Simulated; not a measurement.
# Fermi surface of TaRu in space group Pm-3m

Input file:

```yaml
crystal:
  lattice:
    - [3.187, 0.0, 0.0]
    - [0.0, 3.187, 0.0]
    - [0.0, 0.0, 3.187]
  atoms:
    - { symbol: Ta, position: [0.5, 0.5, 0.5] }
    - { symbol: Ru, position: [0.0, 0.0, 0.0] }
basis:
  ecutwfc: 420
kpoints:
  mp_grid: { grid: [12, 12, 12] }
hamiltonian:
  xc: pbe
scf:
  occupations: { method: gaussian, width: 0.05 }
output:
  forces: true
  eigenvalues: true
  eigenstates:
    nscf_kmesh: { grid: [34, 34, 34] }
    top_band: c6
    de_dk: true
    localisation: true
  stress: true
checkpoint:
  write: ck
  compress: false
  write_wavefunctions: false
  write_every: 100000
```

Command:

```sh
dft run input.yaml --threads 1 --pin off --max-ram 3072MiB --backend cpu --events-out ev --progress --plain --runs-dir out
```

All numbers here come from DFT PBE, scalar-relativistic, plane waves, PAW; levels and slopes on a dense k mesh at the converged density. No spin polarisation. Mesh 34×34×34, interpolated with the band slopes. Unrelaxed database geometry (residual pressure −3 GPa).

## 1. The sheets

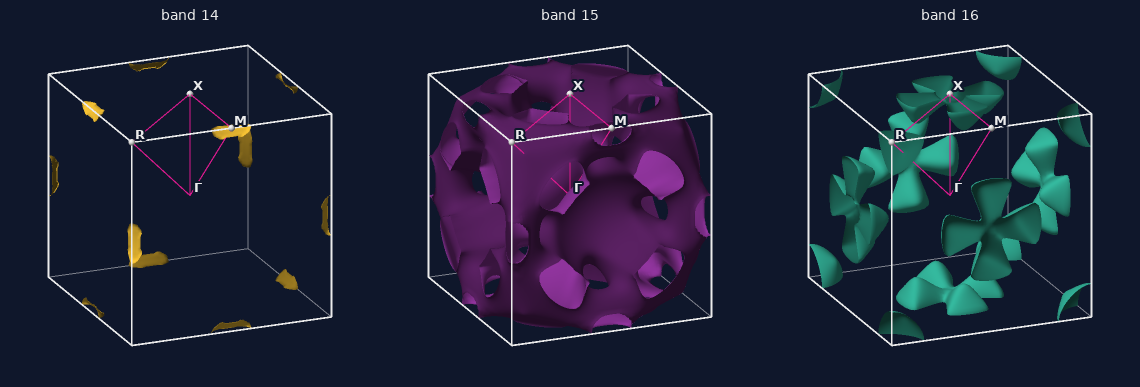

Computed Fermi surface of this crystal. Each panel holds one band. The brighter face of a sheet looks towards empty states.

Describe the Fermi surface sheet by sheet.

Answer. Three bands cross the Fermi level; this is a three-dimensional metal. One further band (17) crosses it only in tiny pockets, up to 47 meV deep, and is left out of the picture of the sheets.

Band 14: three hole pockets centred at M (each 0.06 % of the zone).
Band 15: an open network that joins neighbouring zones in all directions (the band is filled at R and X and empty at Γ and M).
Band 16: one electron pocket centred at R (1.6 % of the zone) and three electron pockets centred at X (each 1.6 % of the zone).
A pocket cut by a face of the zone is counted once with the part on the opposite face.
The shape of the surface of band 14 and band 15 changes its kind within 0.04 eV of this level, so small parts may appear, vanish, join or separate.

What does the calculation give for N(E_F) and the Drude plasma frequency?

Answer. The density of states at the Fermi level is 3.8 states/eV per primitive cell. The intraband plasma frequency is 6.0 eV in all directions.

## 2. Cuts and bands

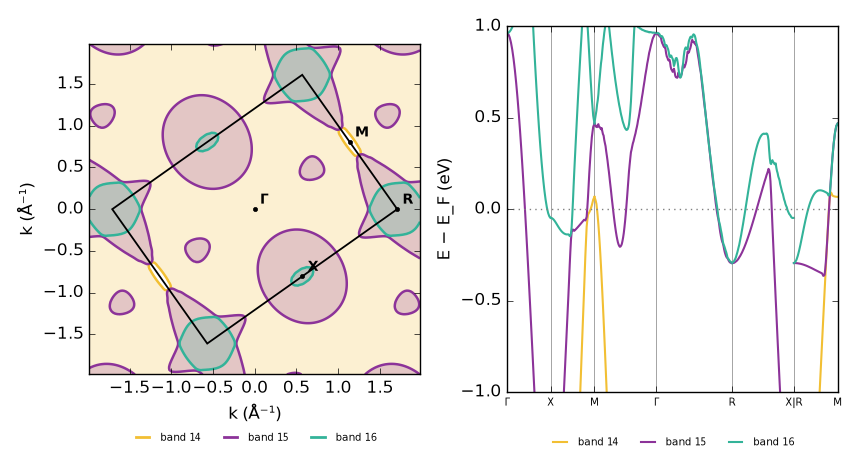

This crystal: cut through the Fermi surface in the plane through Γ, R and M, filled states shaded, and the bands that cross the Fermi level.

For each band, read its level at the labelled points (eV from the Fermi level).

Answer.
```tsv
band	Γ	R	M	X
band 14	below	below	+0.07	below
band 15	+0.96	−0.29	+0.47	below
band 16	+0.96	−0.29	+0.47	−0.05
```

Negative values are filled states; "above" and "below" lie outside the plotted window.

## 3. Speeds

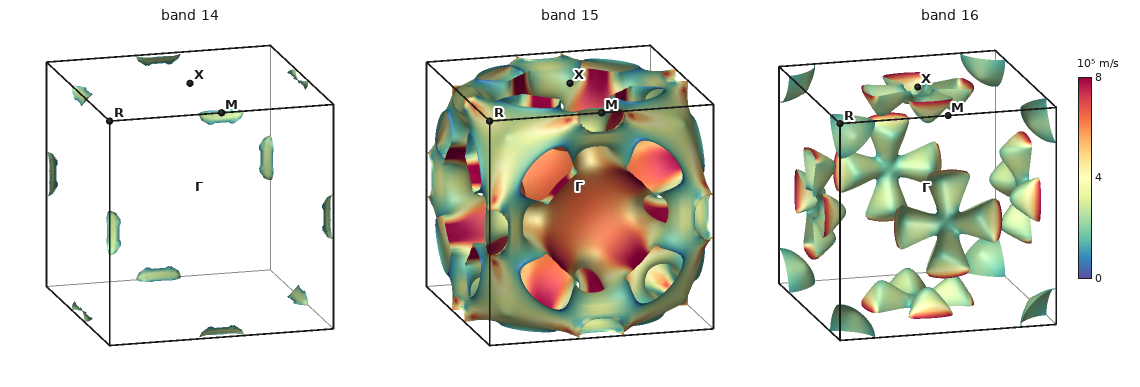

Fermi surface of this crystal, coloured by the Fermi speed.

Give the range and mean of the Fermi speed for each band.

Answer. Band 14: 0.58 to 3.4 × 10⁵ m/s over most of the sheet, 2.6 × 10⁵ m/s on average over states. Band 15: 1.2 to 8.0 × 10⁵ m/s over most of the sheet, 3.2 × 10⁵ m/s on average over states. Band 16: 1.5 to 6.9 × 10⁵ m/s over most of the sheet, 2.7 × 10⁵ m/s on average over states.

Which of these bands adds most to the density of states at the Fermi level?

Answer. Band 15, with 2.6 of 3.8 states/eV per cell.

Spin-orbit coupling is left out; with Ta and Ru it can split, shift or remove sheets. Necks and pockets thinner than about two mesh steps aren't resolved, so separate pockets may in truth be joined.

The run (self-consistency and the dense mesh) took 35 s on 1 thread of Arm Neoverse V1, on a shared host, peak memory 0.6 GiB.
